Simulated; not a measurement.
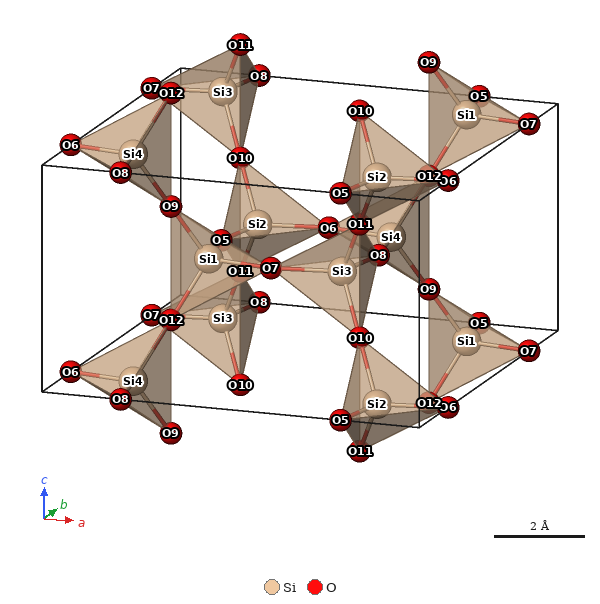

Fig. 1: The structure as given in the input (polyhedral view of the cell 2 times as large as that of the calculation, set on its symmetry axes, seen slightly off an axis; polyhedra are completed across the faces of the cell; atoms are numbered from 1 in the order of the input).

**Two runs on SiO2**

System: SiO2 (I4/mmm, 12 atoms in the cell).
Method of run A: Kohn-Sham DFT of a periodic cell, r2SCAN, built-in PAW, no spin polarisation.

The structure derives from a Materials Project entry. Text and figures count atoms from 1; the logs count them from 0 in places.

### Input file, run A
```yaml
crystal:
  lattice:
    - [-4.47204052, 4.47204052, 2.61177035]
    - [4.47204052, -4.47204052, 2.61177035]
    - [4.47204052, 4.47204052, -2.61177035]
  atoms:
    - { symbol: Si, position: [0.82311142, 0.82311142, 0.64622284] }
    - { symbol: Si, position: [0.17688858, 0.82311142, 0.0] }
    - { symbol: Si, position: [0.82311142, 0.17688858, 0.0] }
    - { symbol: Si, position: [0.17688858, 0.17688858, 0.35377716] }
    - { symbol: O, position: [0.0, 0.79145134, 0.79145134] }
    - { symbol: O, position: [0.20854866, 0.0, 0.20854866] }
    - { symbol: O, position: [0.79145134, 0.0, 0.79145134] }
    - { symbol: O, position: [0.0, 0.20854866, 0.20854866] }
    - { symbol: O, position: [0.0, 0.0, 0.5] }
    - { symbol: O, position: [0.5, 0.0, 0.0] }
    - { symbol: O, position: [0.0, 0.5, 0.0] }
    - { symbol: O, position: [0.5, 0.5, 0.5] }
hamiltonian:
  xc: r2scan
  pseudopotentials: { kind: paw }
kpoints:
  mp_grid: { grid: [6, 6, 6] }
scf:
  occupations: { method: fermi_dirac, width: 0.05 }
output:
  forces: true
  stress: true
  eigenvalues: true
relax:
  f_tol: 0.01
  max_steps: 40
  cell: { stress_tol: 0.05 }
```

Launched with:
```bash
dft run input.yaml --threads 4 --pin off --max-ram 11264MiB --backend cpu --events-out ev --progress --plain --runs-dir out
```

Hardware: 4 threads of Intel Xeon @ 2.70GHz, 189 GiB of memory available, shared host.

### Output, shortened to warnings, some set-up lines, iterations and results (run A)
```
Basis set: ecut = 500 eV, 5301 PW (Γ), exchange–correlation on 200×200×200 points (64 copies of the dense FFT grid, shifted against one another)
Symmetry: 16 space group operations
k-points: 30 of 216
Initial density: superposition of atomic densities (neutral atoms: chi_scale 0, normalization atom), corrected by the library's trained network
[...]
SCF iter   1: F=—  HF=-7119.781021 eV  |F-HF|=—  |Δ(HF+E_count)|=         —  Δρ=5.82e-3  dr2=6.69e-2  dr2_τ=1.06e0  ethr=1.77e-3  ⟨swp⟩=7.0  Hψ=7088  notcnv=0  defer=29
SCF iter   2: F=—  HF=-7120.120372 eV  |F-HF|=—  |Δ(HF+E_count)|=   3.39e-1  Δρ=3.90e-3  dr2=1.96e-2  dr2_τ=1.57e-3  ethr=1.05e-4  ⟨swp⟩=2.9  Hψ=2828  notcnv=0  defer=169
SCF iter   3: F=—  HF=-7120.119095 eV  |F-HF|=—  |Δ(HF+E_count)|=   1.28e-3  Δρ=4.08e-4  dr2=2.92e-4  dr2_τ=1.95e-4  ethr=3.06e-5  ⟨swp⟩=2.0  Hψ=2062  notcnv=0  defer=169
SCF iter   4: F=—  HF=-7120.119261 eV  |F-HF|=—  |Δ(HF+E_count)|=   1.67e-4  Δρ=1.68e-4  dr2=3.57e-5  dr2_τ=3.00e-6  ethr=4.56e-7  ⟨swp⟩=2.0  Hψ=2118  notcnv=0  defer=169
SCF iter   5: F=—  HF=-7120.119461 eV  |F-HF|=—  |Δ(HF+E_count)|=   1.99e-4  Δρ=7.43e-5  dr2=1.07e-5  dr2_τ=6.98e-7  ethr=5.58e-8  ⟨swp⟩=2.0  Hψ=2109  notcnv=0  defer=169
[... 20 lines ...]
SCF iter   3: F=—  HF=-7120.119754 eV  |F-HF|=—  |Δ(HF+E_count)|=   4.95e-5  Δρ=6.34e-6  dr2=4.87e-9  dr2_τ=4.55e-8  ethr=5.04e-11  ⟨swp⟩=3.0  Hψ=2761  notcnv=0
SCF iter   4: F=—  HF=-7120.119744 eV  |F-HF|=—  |Δ(HF+E_count)|=   9.74e-6  Δρ=4.38e-7  dr2=3.92e-10  dr2_τ=1.45e-10  ethr=7.61e-12  ⟨swp⟩=3.0  Hψ=2485  notcnv=0
SCF iter   5: F=-7120.119744 eV  HF=-7120.119744 eV  |F-HF|=3.64e-10  |Δ(HF+E_count)|=   2.36e-8  Δρ=1.81e-7  dr2=1.03e-10  dr2_τ=9.67e-12  ethr=1.00e-12  ⟨swp⟩=8.5  Hψ=6380  …
SCF 4 converged in 5 iterations: F = -7120.119744 eV  dr2 = 1.03e-10
relax step   4: F+E_penalty+E_count = -7120.11974381 eV  Δ(F+E_penalty+E_count) = -1.983e-5 eV  max|allowed force component| = 7.762e-3 eV/Å  Δτ_max = 0.0000 Å  P = -0.003 …
basis re-selected at this cell: Δ(F+E_penalty+E_count) = -1.983e-5 eV, ΔP = -0.000 GPa vs the last step (what re-selecting the basis moved, of the pressure what is left beyond the Pulay correction that the steps carried, after the strain that the cell walked since its last selection, with what the …
SCF converged after 5 iterations
Free energy (F): -7120.119744 eV
Harris-Foulkes:  -7120.119744 eV  (|F-HF|=3.64e-10)
Internal energy: -7120.119744 eV  (E = F + TS)
E sigma→0 (E₀):  -7120.119744 eV
Fermi energy:    2.661512 eV
--- Per-component energies (eV) ---
  E_band       = -498.451095
  E_kinetic    = 1622.324732
  E_local      = -5500.779999  (includes V_loc(G=0)·N_el)
  E_nonlocal   = 471.987349
  E_hartree    = 2109.650132
  E_xc         = -799.356479
  E_vxc        = -1058.500438  (∫ρ·V_xc dr)
  E_paw        = -3368.848258  (= ΣΔE_a)
  E_vpaw       = -319.803338  (= ΣTr[D̂ρ^β])
  E_aug_tail   = 0.008527  (compensation charges beyond the density's cutoff)
  E_vtau       = 67.011387  (kinetic-family band-sum trace: ∫τ·v_τ [+ j·A + Jᵃ·Aᵃ] dr)
  E_ewald      = -1654.544488
  E_core_change = -0.561259  (= ΣΔE_core)
  E_smearing   = -0.000000  (= −TS)
  E_closure    = -0.000000  (closes the sum)
  Σ components = -7120.119744   (vs F -7120.119744, Δ=0.00e0)
--- Forces (eV/Å), atoms counted from 1 ---
  atom   1  Si     0.00252253     0.00252253     0.00000000
  atom   2  Si     0.00252253    -0.00252253     0.00000000
  atom   3  Si    -0.00252253     0.00252253     0.00000000
  atom   4  Si    -0.00252253    -0.00252253    -0.00000000
  atom   5  O     -0.00776239     0.00000000     0.00000000
  atom   6  O     -0.00000000     0.00776239     0.00000000
  atom   7  O      0.00000000    -0.00776239     0.00000000
  atom   8  O      0.00776239    -0.00000000    -0.00000000
  atom   9  O      0.00000000     0.00000000     0.00000000
  atom  10  O     -0.00000000     0.00000000    -0.00000000
  atom  11  O      0.00000000    -0.00000000     0.00000000
  atom  12  O      0.00000000     0.00000000    -0.00000000
  max |Σ_I F_I| component: 1.73e-18 eV/Å
--- Stress (GPa, compression-positive) ---
        0.002072       0.000000       0.000000
        0.000000       0.002072       0.000000
        0.000000       0.000000      -0.011938
  P = ⅓ Tr σ = -0.0026 GPa (-0.026 kbar)
[...]
```

Run B used a changed input.

### The two runs side by side

| quantity | run A | run B |
| --- | --- | --- |
| outcome | converged | converged |
| free energy per atom (eV) | −593.3433 | −582.1946 |
| gap on the mesh (eV) | 6.08 | 5.48 |
| pressure (GPa) | 0.00 | 0.00 |
| volume per atom (Å³) | 17.42 | 17.61 |
| largest force (eV/Å) | 0.008 | 0.004 |
| SCF iterations | 22 | 38 |
| irreducible k-points | 30 | 30 |
| wall time (shared host) | 51 s | 46 s |

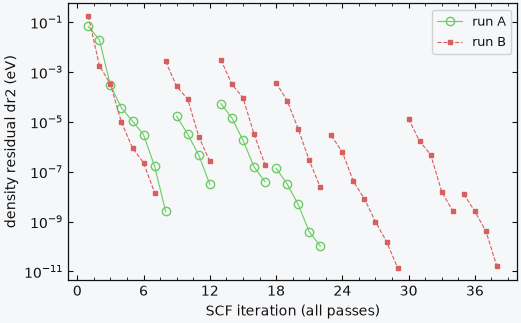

Fig. 2: Convergence of the two runs: density residual dr2 against the SCF iteration. A break in a curve parts two SCF passes. Run A takes 22 iterations in all, and run B takes 38.

Which change of the input explains these differences?

The change (lines with − go, lines with + come):
```diff
-  xc: r2scan
+  xc: pbesol
```

The total energies belong to different methods, so their difference says nothing on which is more stable or more accurate. The gap on the mesh goes from 6.08 to 5.48 eV. The volume per atom goes from 17.42 to 17.61 Å³. The functional changes from r2SCAN to PBEsol. The SCF takes 38 iterations over all geometry steps against 22. The default cutoff goes from 500 to 420 eV with the change.

### Output, shortened to warnings, some set-up lines, iterations and results (run B)
```
Basis set: ecut = 420 eV, 4053 PW (Γ), exchange–correlation on 96×96×96 points (8 copies of the dense FFT grid, shifted against one another)
Symmetry: 16 space group operations
k-points: 30 of 216
Initial density: superposition of atomic densities (neutral atoms: chi_scale 0, normalization atom), corrected by the library's trained network
[...]
SCF iter   1: F=—  HF=-6986.367508 eV  |F-HF|=—  |Δ(HF+E_count)|=         —  Δρ=1.06e-2  dr2=1.75e-1  ethr=1.77e-3  ⟨swp⟩=7.1  Hψ=7114  notcnv=0  defer=23
SCF iter   2: F=—  HF=-6986.318766 eV  |F-HF|=—  |Δ(HF+E_count)|=   4.87e-2  Δρ=1.59e-3  dr2=1.80e-3  ethr=2.74e-4  ⟨swp⟩=2.7  Hψ=2537  notcnv=0  defer=177
SCF iter   3: F=—  HF=-6986.318978 eV  |F-HF|=—  |Δ(HF+E_count)|=   2.13e-4  Δρ=5.73e-4  dr2=3.24e-4  ethr=2.82e-6  ⟨swp⟩=2.0  Hψ=2003  notcnv=0  defer=177
SCF iter   4: F=—  HF=-6986.319379 eV  |F-HF|=—  |Δ(HF+E_count)|=   4.01e-4  Δρ=6.55e-5  dr2=9.46e-6  ethr=5.06e-7  ⟨swp⟩=2.0  Hψ=1761  notcnv=0  defer=177
SCF iter   5: F=—  HF=-6986.319443 eV  |F-HF|=—  |Δ(HF+E_count)|=   6.37e-5  Δρ=2.31e-5  dr2=8.91e-7  ethr=1.48e-8  ⟨swp⟩=2.0  Hψ=1987  notcnv=0  defer=177
[... 42 lines ...]
SCF iter   2: F=—  HF=-6986.335211 eV  |F-HF|=—  |Δ(HF+E_count)|=   7.50e-5  Δρ=6.61e-6  dr2=2.57e-9  ethr=1.96e-11  ⟨swp⟩=3.0  Hψ=3075  notcnv=0
SCF iter   3: F=—  HF=-6986.335223 eV  |F-HF|=—  |Δ(HF+E_count)|=   1.12e-5  Δρ=1.89e-6  dr2=4.10e-10  ethr=4.02e-12  ⟨swp⟩=3.0  Hψ=2386  notcnv=0
SCF iter   4: F=-6986.335224 eV  HF=-6986.335224 eV  |F-HF|=1.76e-10  |Δ(HF+E_count)|=   1.03e-6  Δρ=7.98e-8  dr2=1.59e-11  ethr=1.00e-12  ⟨swp⟩=9.0  Hψ=6452  notcnv=0
SCF 7 converged in 4 iterations: F = -6986.335224 eV  dr2 = 1.59e-11
relax step   7: F+E_penalty+E_count = -6986.33522368 eV  Δ(F+E_penalty+E_count) = -1.935e-4 eV  max|allowed force component| = 2.559e-3 eV/Å  Δτ_max = 0.0000 Å  P = +0.002 …
basis re-selected at this cell: Δ(F+E_penalty+E_count) = -1.935e-4 eV, ΔP = +0.001 GPa vs the last step (what re-selecting the basis moved, of the pressure what is left beyond the Pulay correction that the steps carried, after the strain that the cell walked since its last selection, with what the …
SCF converged after 4 iterations
Free energy (F): -6986.335224 eV
Harris-Foulkes:  -6986.335224 eV  (|F-HF|=1.76e-10)
Internal energy: -6986.335224 eV  (E = F + TS)
E sigma→0 (E₀):  -6986.335224 eV
Fermi energy:    2.647002 eV
--- Per-component energies (eV) ---
  E_band       = -460.076156
  E_kinetic    = 1605.077875
  E_local      = -5487.646097  (includes V_loc(G=0)·N_el)
  E_nonlocal   = 483.930810
  E_hartree    = 2092.874416
  E_xc         = -804.917868
  E_vxc        = -939.623821  (∫ρ·V_xc dr)
  E_paw        = -3224.921699  (= ΣΔE_a)
  E_vpaw       = -307.584639  (= ΣTr[D̂ρ^β])
  E_aug_tail   = 0.020841  (compensation charges beyond the density's cutoff)
  E_ewald      = -1651.162047
  E_core_change = 0.408546  (= ΣΔE_core)
  E_smearing   = -0.000000  (= −TS)
  E_closure    = -0.000000  (closes the sum)
  Σ components = -6986.335224   (vs F -6986.335224, Δ=0.00e0)
--- Forces (eV/Å), atoms counted from 1 ---
  atom   1  Si     0.00255940     0.00255940     0.00000000
  atom   2  Si     0.00255940    -0.00255940     0.00000000
  atom   3  Si    -0.00255940     0.00255940     0.00000000
  atom   4  Si    -0.00255940    -0.00255940     0.00000000
  atom   5  O      0.00022883     0.00000000    -0.00000000
  atom   6  O      0.00000000    -0.00022883     0.00000000
  atom   7  O     -0.00000000     0.00022883     0.00000000
  atom   8  O     -0.00022883     0.00000000     0.00000000
  atom   9  O      0.00000000     0.00000000     0.00000000
  atom  10  O      0.00000000    -0.00000000    -0.00000000
  atom  11  O      0.00000000    -0.00000000    -0.00000000
  atom  12  O      0.00000000    -0.00000000    -0.00000000
  max |Σ_I F_I| component: 4.35e-19 eV/Å
--- Stress (GPa, compression-positive) ---
       -0.000167       0.000000       0.000000
        0.000000      -0.000167      -0.000000
       -0.000000      -0.000000       0.007575
  P = ⅓ Tr σ = 0.0024 GPa (0.024 kbar)
--- Relaxed structure (5 steps of the walk, 5 accepted, 2 SCFs on fresh bases) ---
[...]
```
